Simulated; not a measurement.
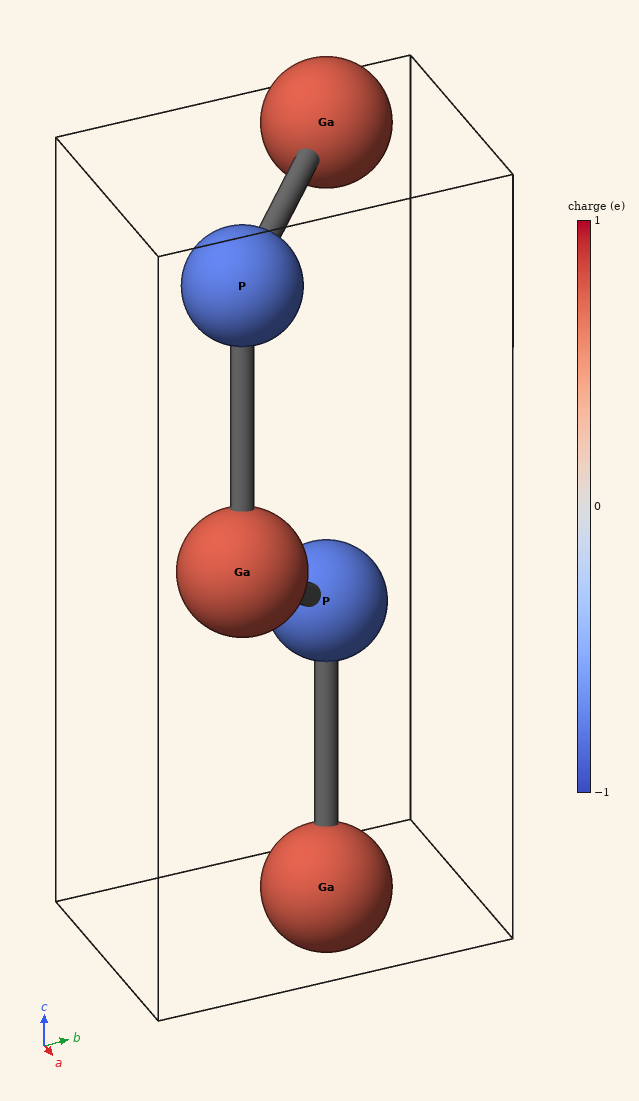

This ball-and-stick model is shown slightly off an axis. The outline marks the simulation cell. The atoms of this GaP cell are coloured by their Bader charge.

Level of theory and settings: DFT LDA, scalar-relativistic, plane waves, PAW, plane waves up to 420 eV, k-points on a 12×12×4 grid, Gaussian smearing of 0.02 eV, no spin polarisation.

**Which way does the charge move?**

Most positive: Ga; most negative: P. Charges: about Ga +0.7 e; P -0.7 e.

The model was built from a structure listed in the Materials Project. Earlier steps of the study may have refined or changed the cell and positions. It went into a calculation with the program.

At this level of theory the cell isn't at rest (stretched, at -5 GPa), so its distances can differ from those at equilibrium, the more so the softer the solid.

Cost: the LDA single point behind this (4 atoms in its input) took 4.5 min of wall time on one thread of AMD EPYC (Zen 3), with a peak memory of 0.48 GiB. The host was shared, and the program was a development build.
